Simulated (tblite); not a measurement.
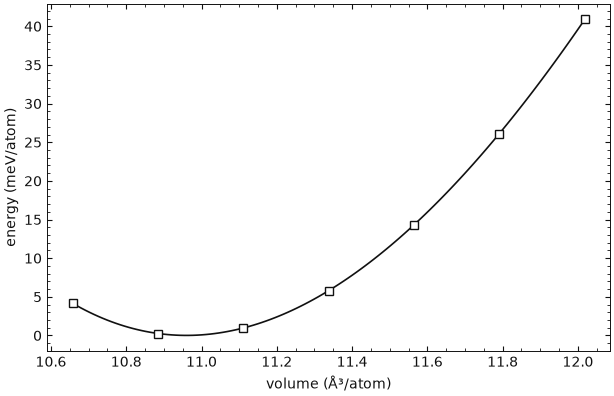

The plot gives the computed energy against volume.

Computed with tblite 0.8.0: tight-binding or semiempirical theory, no spin polarisation; energies at scaled volumes of the given cell, shape and fractions fixed, counted from the fit's minimum, third-order Birch-Murnaghan fit. Level: GFN1-xTB.

Question: For which of these solids was it computed?
A. HfTe₃, P2_1/m (No. 11)
B. CaP₂Rh₂, I4/mmm (No. 139)
C. CaIrO₃, Cmcm (No. 63)

Answer: C, CaIrO₃: energy from 0.25 meV/atom to 40.88 meV/atom, V0 10.96 Å³/atom, B0 152 GPa. The others give: HfTe₃, energy from 0.29 meV/atom to 63.57 meV/atom, V0 29.15 Å³/atom, B0 68.4 GPa; CaP₂Rh₂, energy from 0.02 meV/atom to 38.89 meV/atom, V0 15.25 Å³/atom, B0 140 GPa.

For CaIrO₃, limits of the calculation: gamma point supercell; shape and atomic fractions are frozen while scaling, which makes layered, chain and framework solids too stiff.

For CaP₂Rh₂, limits of the calculation: gamma point supercell; shape and atomic fractions are frozen while scaling, which makes layered, chain and framework solids too stiff.

For HfTe₃, limits of the calculation: gamma point supercell; shape and atomic fractions are frozen while scaling, which makes layered, chain and framework solids too stiff.

Time and hardware: 24 timed runs behind this took 5.5 s to 28 min of wall time each (median 11 s), on one thread of various Arm Neoverse and Intel Xeon processors. The hosts were shared with other jobs, which can slow a run.
